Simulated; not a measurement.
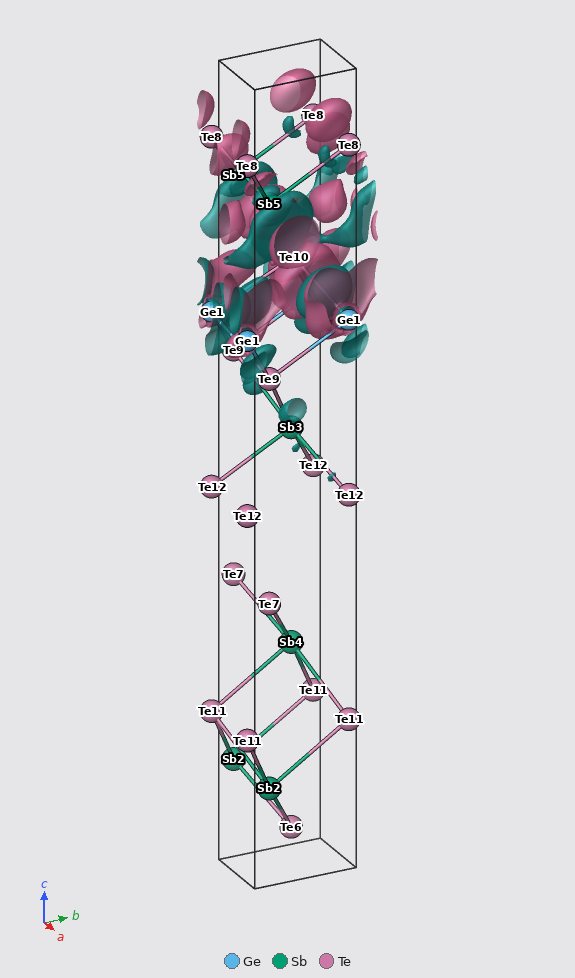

*GeSb$_{4}$Te$_{7}$. Te10 was moved by 0.15 Å roughly along [2 1 −1] in the axes of the cell drawn (arrow, not to scale). Change of the density less the rigid motion of the neutral atom's own density: teal surfaces at +0.0015 and pink ones at −0.0015 e/Å³, in the cell of the calculation (origin moved) seen slightly off an axis.*

Space group P-3m1. The cell comes from a database of computed structures, not from a measurement.

The calculation used DFT PBE, scalar-relativistic, plane waves, PAW.

In a PAW calculation such maps are meaningful between the atoms, not at the nuclei.

> How do the electrons respond beyond following the atom?

About 0.09 e is rearranged in the cell. Outside the cores the largest gain, 0.017 e/Å³, lies 1.2 Å from a germanium nucleus and 1.6 Å from a tellurium one, and the largest loss, 0.011 e/Å³, lies 1.5 Å from an antimony nucleus and 1.8 Å from a tellurium one.

> How much does the computed force on the atom change?

The force on it changes by 0.67 eV/Å along the move, against it: a stiffness of about 4.5 eV/Å² for this sublattice shift.

Run times: 92 s (moved atom) and 40 s (base cell), on 2 threads of Intel(R) Xeon(R) 6975P-C (Granite Rapids) (shared host).
